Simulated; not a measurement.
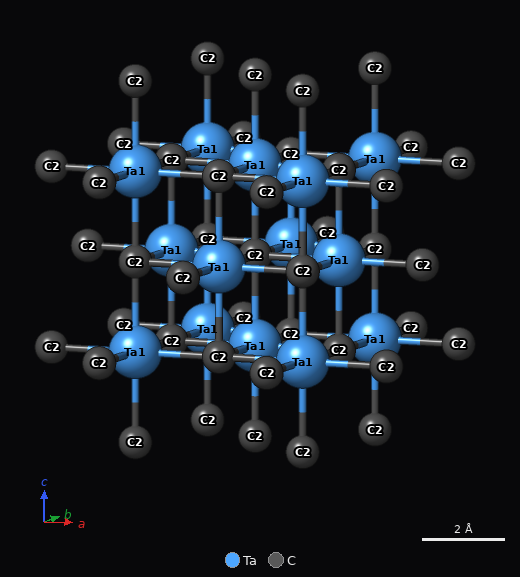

The starting point is a symmetric starting cell of TaC. A ball-and-stick model of the conventional cell (4 times the calculation's cell), seen slightly off an axis. Lengths and directions refer to the drawn axes.

Level of theory: DFT PBE, scalar-relativistic, plane waves, PAW. (plane-wave cutoff 420 eV; k-point mesh 16 × 16 × 16; occupations gaussian; smearing width 0.1 eV; no spin polarisation)

Change: All lengths are scaled by +4.0 % (volume +12.5 %), the atoms keeping their fractional coordinates. No relaxation follows. The starting cell wasn't computed here and needn't be at equilibrium, so the pressure needn't be due to the change alone.

Predict the response.

Some distances before and after: C–Ta 2.227 → 2.317 Å. The space group stays Fm-3m (No. 225). The pressure is −27.0 GPa (not all of it need come from the change, since the unchanged cell can be under pressure at this level too). All forces vanish by symmetry.

Drawn alike, the variant:

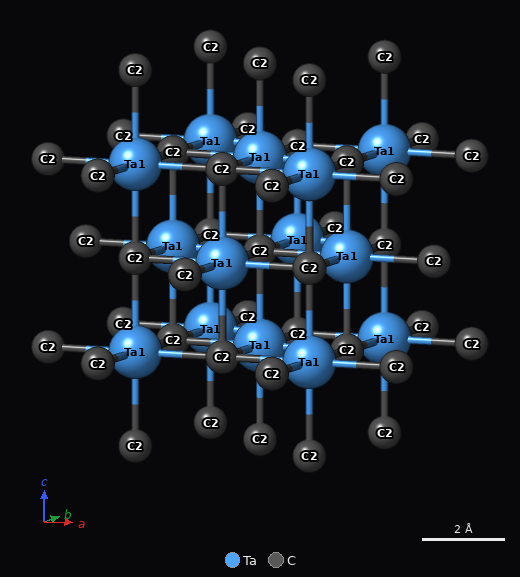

The PBE single point behind this (2 atoms in its input) took 3.1 s of wall time on one thread (processor not recorded). The program was a development build.
